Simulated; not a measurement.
Hf6Si6TeO23 (cell with a defect)

```cif
data_structure
_symmetry_space_group_name_H-M 'P 1'
_symmetry_Int_Tables_number 1
_cell_length_a 6.6449
_cell_length_b 6.6449
_cell_length_c 10.1726
_cell_angle_alpha 109.063
_cell_angle_beta 109.063
_cell_angle_gamma 90.000
_cell_volume 398.38
loop_
_atom_site_label
_atom_site_type_symbol
_atom_site_fract_x
_atom_site_fract_y
_atom_site_fract_z
_atom_site_occupancy
Hf1 Hf 0.01490 0.99830 0.99661 1
Hf2 Hf 0.65202 0.66851 0.33701 1
Hf3 Hf 0.33920 0.32904 0.65808 1
Hf4 Hf 0.57966 0.08242 0.16484 1
Hf5 Hf 0.24337 0.74833 0.49666 1
Hf6 Hf 0.93047 0.40153 0.80306 1
Si1 Si 0.05266 0.57898 0.15795 1
Si2 Si 0.75329 0.24502 0.49004 1
Si3 Si 0.42736 0.91470 0.82940 1
Si4 Si 0.16667 0.16489 0.32978 1
Si5 Si 0.83699 0.83231 0.66462 1
Si6 Si 0.34887 0.52212 0.04425 1
Te1 Te 0.67411 0.47452 0.94905 1
O1 O 0.29265 0.10616 0.21232 1
O2 O 0.95622 0.77157 0.54315 1
O3 O 0.11043 0.70070 0.04780 1
O4 O 0.69845 0.37281 0.37590 1
O5 O 0.35958 0.03791 0.70795 1
O6 O 0.11043 0.34710 0.04780 1
O7 O 0.69845 0.00308 0.37590 1
O8 O 0.35958 0.67003 0.70795 1
O9 O 0.92443 0.10182 0.20363 1
O10 O 0.58974 0.77376 0.54752 1
O11 O 0.24755 0.43051 0.86101 1
O12 O 0.50825 0.38511 0.14062 1
O13 O 0.22703 0.04155 0.45027 1
O14 O 0.90664 0.71087 0.78530 1
O15 O 0.94099 0.64263 0.28527 1
O16 O 0.62999 0.30531 0.61063 1
O17 O 0.30306 0.97519 0.95038 1
O18 O 0.30375 0.64670 0.29340 1
O19 O 0.00013 0.30158 0.60316 1
O20 O 0.67118 0.97627 0.95254 1
O21 O 0.22703 0.40872 0.45027 1
O22 O 0.90664 0.07444 0.78530 1
O23 O 0.50825 0.75551 0.14062 1
```

Computed with DFT PBE, scalar-relativistic, plane waves, PAW.

Q: What can the converged valence pseudo-density and electron localisation function tell about the bonding?

A: Si–O (1.64 Å): ρ is about 1.2 e/Å³ halfway; the ELF peaks at about 0.85 between the atoms, as expected for a shared but strongly polarised pair.

Q: Does the calculation give a band gap?

A: It is gapped, with a Kohn–Sham gap of 2.1 eV on the k-point mesh (the band edges may lie off the mesh, which would make the gap smaller).

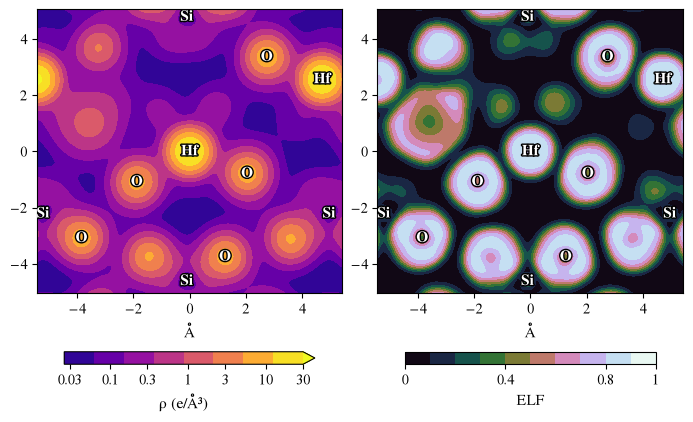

Computed valence pseudo-density and electron localisation function on the (110) plane of the calculation cell, in this order. Atoms just off the plane (Te, 0.7 Å away and O, 0.3 Å away) can leave unmarked features too.

Run time: the PBE relaxation behind this (36 atoms in its input) took 2.4 min of wall time on 8 threads of Arm Neoverse V1, with a peak memory of 2.3 GiB. Command: `dft run input.yaml --threads 8 --pin off --max-ram 16384MiB --backend cpu --events-out ev --progress --plain --runs-dir out`. The host was shared, so the time is rough. The program was a development build.
